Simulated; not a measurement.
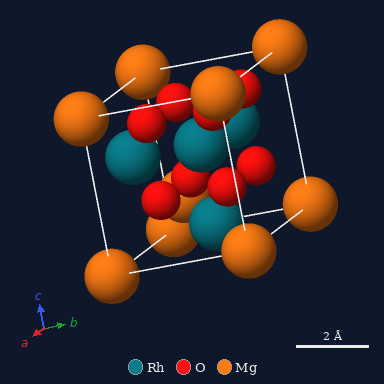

The image is a spheres-only drawing of a crystal, viewed slightly off an axis. Lines trace the edges of the simulation cell.

```yaml
crystal:
  lattice:
    - [0.00000, 4.23359, 4.23359]
    - [4.23359, 0.00000, 4.23359]
    - [4.23359, 4.23359, 0.00000]
  atoms:
    - { symbol: Rh, position: [0.62500, 0.62500, 0.62500] }
    - { symbol: Rh, position: [0.12500, 0.62500, 0.62500] }
    - { symbol: Rh, position: [0.62500, 0.62500, 0.12500] }
    - { symbol: Rh, position: [0.62500, 0.12500, 0.62500] }
    - { symbol: O, position: [0.38000, 0.38000, 0.38000] }
    - { symbol: O, position: [0.39000, 0.87000, 0.87000] }
    - { symbol: O, position: [0.38000, 0.38000, 0.86000] }
    - { symbol: O, position: [0.87000, 0.39000, 0.87000] }
    - { symbol: O, position: [0.86000, 0.38000, 0.38000] }
    - { symbol: O, position: [0.87000, 0.87000, 0.87000] }
    - { symbol: O, position: [0.38000, 0.86000, 0.38000] }
    - { symbol: O, position: [0.87000, 0.87000, 0.39000] }
    - { symbol: Mg, position: [0.00000, 0.00000, 0.00000] }
    - { symbol: Mg, position: [0.25000, 0.25000, 0.25000] }
```

Method used: DFT, PAW plane waves, r2SCAN. It ran with a basis cut at 500 eV, k-grid 5×5×5, Fermi-Dirac smearing of 0.1 eV, no spin polarisation.

### What charge does Bader's analysis assign to each element?

Mg +1.75 e; Rh +1.34 e; O -1.11 e.

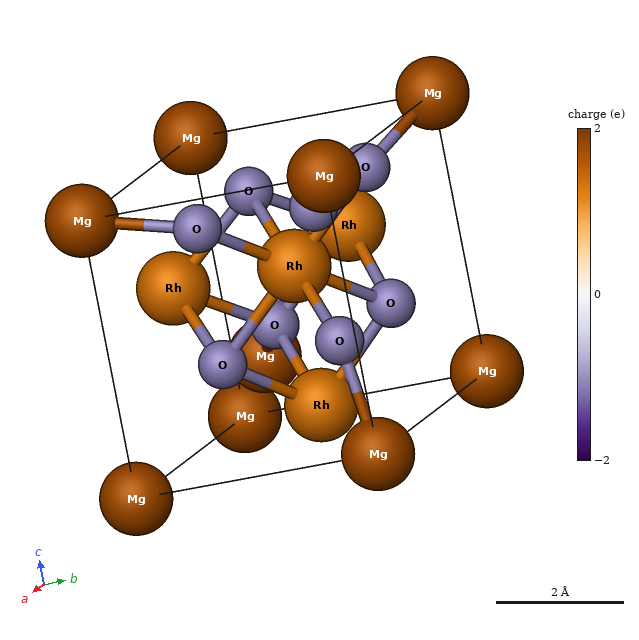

The atoms coloured by those charges.

The geometry is that of a structure as deposited in the Crystallography Open Database, scaled to 97.8 % of the listed volume, without relaxation. It was the input of a calculation with the program.

At this level of theory the cell isn't at rest (force components up to 0.9 eV/Å), so its distances can differ from those at equilibrium, the more so the softer the solid.

The run behind this (14 atoms in its input) took 3.6 min on one thread (processor not recorded). The program was a development build.
